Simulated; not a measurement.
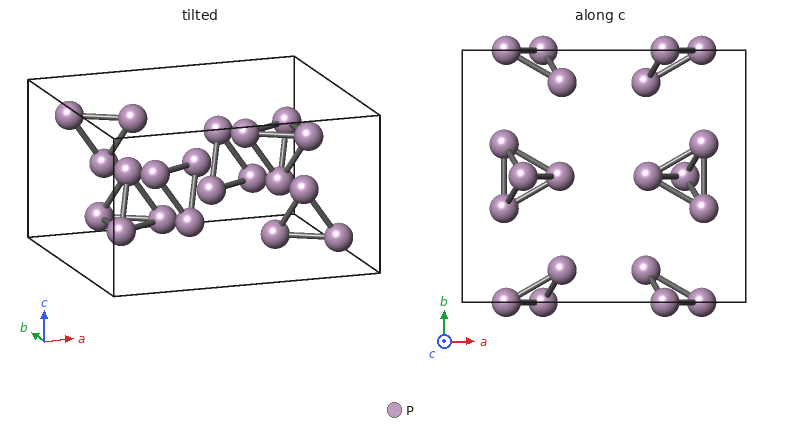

The image is a ball-and-stick drawing of a crystal, viewed slightly off an axis and along the c axis. Thin lines show the conventional unit cell, with boundary atoms drawn in all their periodic places.

The cell is given by a = 9.654 Å, b = 8.581 Å, c = 5.557 Å, α = 90.00°, β = 90.15°, γ = 90.00°.

Connected in the drawing: P–P up to 2.48 Å (cut-off distances).

Q: How many atoms does the cell contain?

A: 16 (phosphorus), counting shared atoms by their share.

Q: Which Bravais lattice does it have?

A: Base-centred monoclinic.

Q: What is P bonded to?

A: Each P has three P in a trigonal pyramidal arrangement at about 2.2 Å.

Q: Describe the connectivity.

A: The bonds build separate P4 groups.

The structure comes from a structure listed in the Materials Project. Atoms and cell were optimised with DFT r2SCAN, scalar-relativistic, plane waves, PAW.

Run time: the r2SCAN cell relaxation behind this (8 atoms in its input) took 57 s on 2 threads of AMD EPYC 7R32 (Zen 2), with a peak memory of 0.99 GiB. The host was shared with other jobs. The program was a development build.
